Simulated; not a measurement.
ZnPt: several calculations on one system

**1. Vibrations**

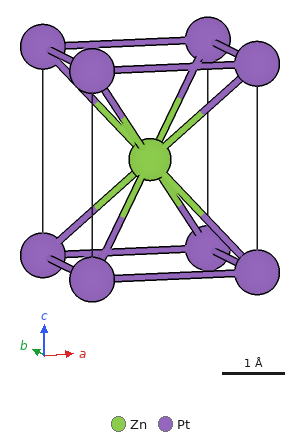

Normal modes of solid ZnPt at 0.98 times its rest volume, at the zone centre. The picture is a ball-and-stick view of the cell of the calculation, seen slightly off an axis.

Theory: DFT PBEsol, scalar-relativistic, plane waves, PAW.

Input file:
```yaml
crystal:
  lattice:
    - [2.8164483464, 0.0, 0.0]
    - [0.0, 2.8164483464, 0.0]
    - [0.0, 0.0, 3.4497166527]
  atoms:
    - { symbol: Zn, position: [0.5, 0.5, 0.5] }
    - { symbol: Pt, position: [0.0, 0.0, 0.0] }
basis:
  ecutwfc: 420
kpoints:
  mp_grid: { grid: [14, 14, 12] }
hamiltonian:
  xc: pbesol
scf:
  occupations: { method: fermi_dirac, width: 0.15 }
output:
  eigenvalues: true
phonons:
  method: dfpt
  eigenvectors: true
```

Launched with:
```bash
dft run input.yaml --threads 1 --pin off --max-ram 3072MiB --backend cpu --events-out ev --progress --plain --runs-dir out
```

The frequencies depend somewhat on the k-mesh and the smearing.

Give the spectrum at this point.

Answer. The calculation's cell holds 2 atoms, so there are 3 optical modes, in 2 levels. The optical modes span E_u + A₂u. No level is unstable.

| level | symmetry | frequency (cm⁻¹) | activity |
| --- | --- | --- | --- |
| 1 | E_u | 169 | infrared-active |
| 2 | A₂u | 217 | infrared-active |

In this calculation the crystal has no gap, so free carriers would screen its infrared response.

The modes drawn as arrows (one member of each degenerate set):

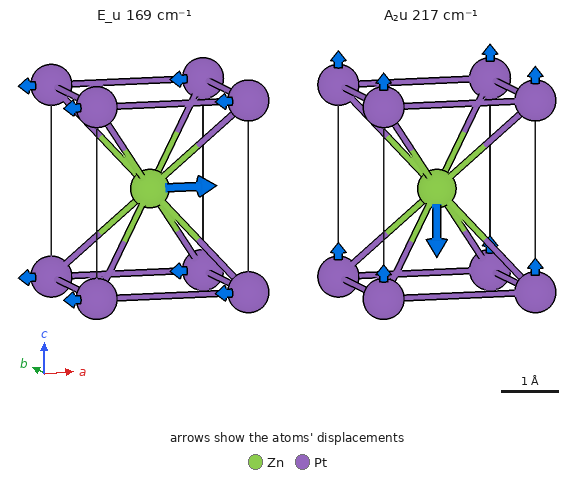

**2. One mode**

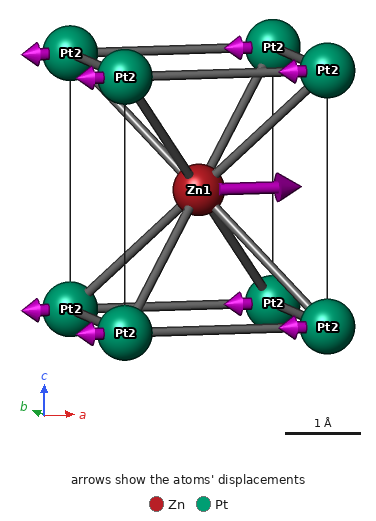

One vibrational mode of solid ZnPt at the zone centre. The purple arrows are the displacements of the atoms (eigenvector over the root of the mass), of arbitrary overall length and sign. Style: ball-and-stick. Shown: the cell of the calculation, slightly off an axis.

Computed with DFT PBEsol, scalar-relativistic, plane waves, PAW.

Input
```yaml
crystal:
  lattice:
    - [2.8325398806, 0.0, 0.0]
    - [0.0, 2.8325398806, 0.0]
    - [0.0, 0.0, 3.4802373571]
  atoms:
    - { symbol: Zn, position: [0.5, 0.5, 0.5] }
    - { symbol: Pt, position: [0.0, 0.0, 0.0] }
basis:
  ecutwfc: 420
kpoints:
  mp_grid: { grid: [14, 14, 12] }
hamiltonian:
  xc: pbesol
scf:
  occupations: { method: fermi_dirac, width: 0.15 }
output:
  eigenvalues: true
phonons:
  method: dfpt
  eigenvectors: true
```

Run as
```bash
dft run input.yaml --threads 1 --pin off --max-ram 3072MiB --backend cpu --events-out ev --progress --plain --runs-dir out
```

The frequencies depend somewhat on the k-mesh and the smearing.

Question: What mode is this, and where does it lie in the spectrum?

Answer: This is the E_u mode (doubly degenerate; one member of the set is drawn) at 159 cm⁻¹, the lowest optical level, infrared-active by symmetry. The Zn sublattice moves against the Pt sublattice, along a; the kinetic energy is shared as Zn 75 %, Pt 25 %. In this calculation the crystal has no gap, so free carriers would screen its infrared response.

**3. Softest mode**

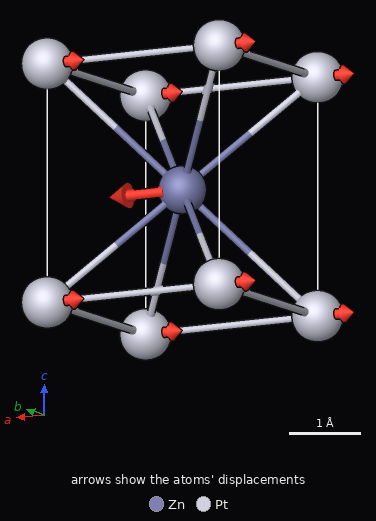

The lowest optical mode of crystalline ZnPt relaxed at 2 GPa, space group P4/mmm (No. 123), at the zone centre. The red arrows give the relative displacements of the atoms. Style: ball-and-stick. Shown: the cell of the calculation, from a free direction.

These are results of DFT PBEsol, scalar-relativistic, plane waves, PAW, not measurements. Settings: plane-wave cutoff 420 eV; k-point mesh 14 × 14 × 12; occupations fermi dirac; smearing width 0.15 eV; target pressure 2 GPa; no spin polarisation.

The frequencies depend somewhat on the k-mesh and the smearing.

Q: Is the structure stable against all modes at this point?

A: Yes: this softest mode has a real frequency, and so have all others here. That speaks for this wave vector alone: the rest of the zone isn't judged here. This is the E_u mode (doubly degenerate; one member of the set is drawn) at 164 cm⁻¹, the lowest optical level, infrared-active by symmetry. The Zn sublattice moves against the Pt sublattice, along a; the kinetic energy is shared as Zn 75 %, Pt 25 %. In this calculation the crystal has no gap, so free carriers would screen its infrared response.

Timing: 3 timed runs behind this (PBEsol phonon) took 71 to 75 s of wall time each, on one thread of Arm Neoverse V2. The hosts were shared, so the times are rough. The program was a development build.
